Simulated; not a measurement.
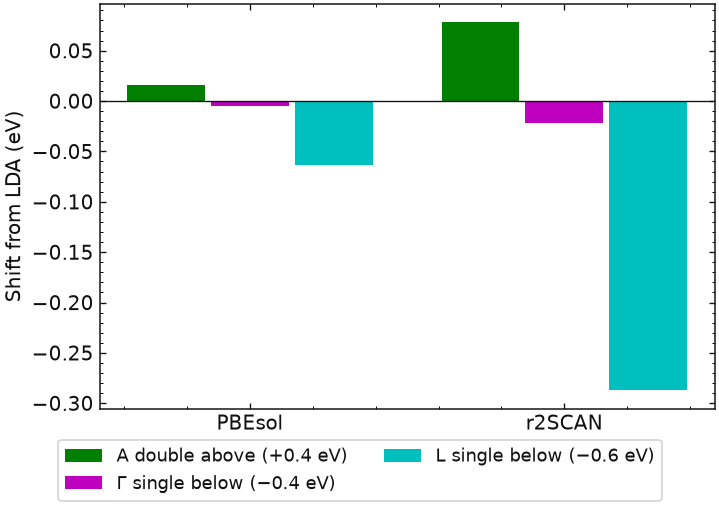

Levels near the Fermi level of AlB2-type Be2Hf, space group P6/mmm (No. 191), 3 atoms in the cell (a = 3.780 Å, c = 3.170 Å (hexagonal axes)), a metal, by three methods on one cell, as shifts from LDA. Each level is counted from the Fermi level of its run and named by k point, degeneracy (spin aside) and side; the legend gives its LDA energy. The cell is at −6 GPa in LDA.

Which method departs most from LDA, and how?

Answer. r2SCAN: it moves A double above by +0.08 eV, Γ single below by −0.02 eV and L single below by −0.29 eV. At these levels the other method stays within 0.06 eV of LDA.

```csv
method,A double above (eV),Γ single below (eV),L single below (eV)
LDA,0.41,−0.42,−0.61
PBEsol,0.43,−0.43,−0.67
r2SCAN,0.49,−0.44,−0.90
```

Settings. LDA: all-electron LAPW, 8×8×8 k mesh, Fermi-Dirac smearing of 0.05 eV. PBEsol: all-electron LAPW, 8×8×8 k mesh, Fermi-Dirac smearing of 0.05 eV. r2SCAN: all-electron LAPW, 8×8×8 k mesh, Fermi-Dirac smearing of 0.05 eV. No run carries moments or holds spin-orbit coupling.

Spin-orbit coupling is left out, which matters for Hf. The cell comes from a database of computed structures, and whether it is the stable form of this composition wasn't checked. The Fermi levels are those of this mesh and smearing.

Wall times with 3 atoms in the input: LDA band structure, 8.7 s; PBEsol band structure, 9.6 s; r2SCAN band structure, 12 s. They ran on 2 threads of Arm Neoverse V1. Launch command: `dft run input.yaml --threads 2 --pin off --max-ram 8192MiB --backend cpu --events-out ev --progress --plain --runs-dir out`. This isn't a like-for-like benchmark. The hosts were shared, and the program was a development build.
